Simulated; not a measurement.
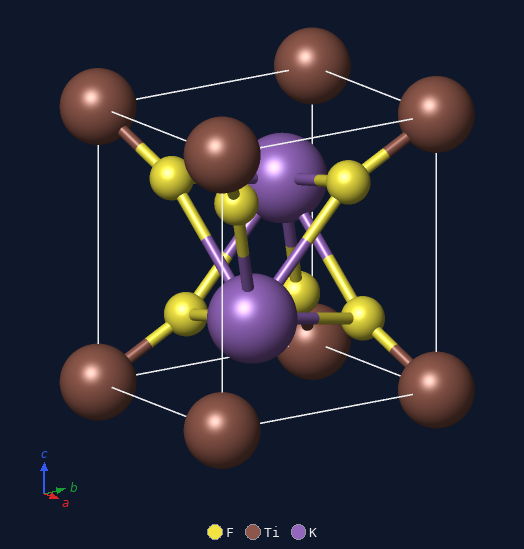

We look at a ball-and-stick model of the crystal slightly off an axis. Lines trace the edges of the conventional unit cell. Cell: a = 5.66 Å, b = 5.66 Å, c = 4.61 Å, α = 90.00°, β = 90.00°, γ = 120.00°.

The structure comes from a structure as deposited in the Crystallography Open Database, scaled to 97.2 % of the listed volume. The atoms were relaxed in a fixed cell with DFT, PAW plane waves, PBE.

What structure is drawn here?

Answer. The structure is one of K₂TiF₆. Space group P-3m1 (No. 164), lattice primitive hexagonal. Counting shared atoms by their share gives 2 K, 1 Ti, 6 F, or 9 atoms. F is surrounded by four K and one Ti in a distorted square pyramidal arrangement (about 2.8 to 3.0 Å to K, 1.9 Å to Ti). Each Ti has six F in an octahedral arrangement at about 1.9 Å. Each K has twelve F in a distorted anticuboctahedral arrangement at about 2.8 to 3.0 Å. With all bonds counted the structure is a three-dimensional framework. Leaving out the bonds to K, what remains is separate TiF6 groups.

Computational set-up: unnamed code, DFT, PAW plane waves, PBE, an energy cutoff of 420 eV, Brillouin-zone sampling on a 5×5×6 mesh, Fermi-Dirac smearing of 0.1 eV, no spin polarisation.

Is the electronic structure metallic or gapped?

Answer. An insulator at this level, with a gap of 4.90 eV on the k-mesh.

How charged are the atoms, by the Bader scheme?

Answer. K +0.90 e; Ti +2.43 e; F -0.70 e.

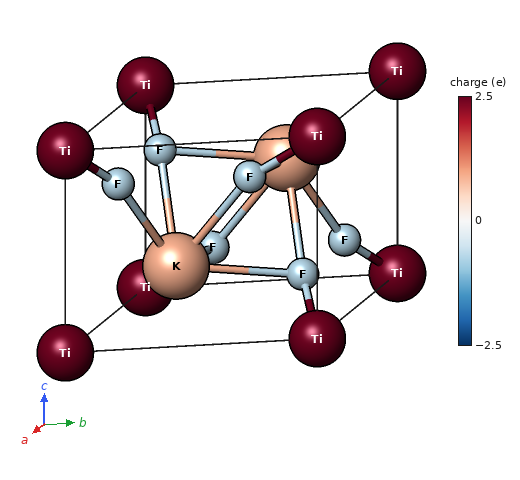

The atoms coloured by those charges. The run's cell of 9 atoms is drawn.

Are forces and stress small enough to call this relaxed?

Answer. No. The largest force is 0.01 eV/Å. The pressure is 3.2 GPa, so the cell would expand.

The run behind this (9 atoms in its input) took 49 s of wall time on 2 threads of Arm Neoverse V1. Launch command: `dft run input.yaml --threads 2 --pin off --max-ram 3584MiB --backend cpu --events-out ev --progress --plain --runs-dir out`. The host was shared, so the time is rough. The program was a development build.
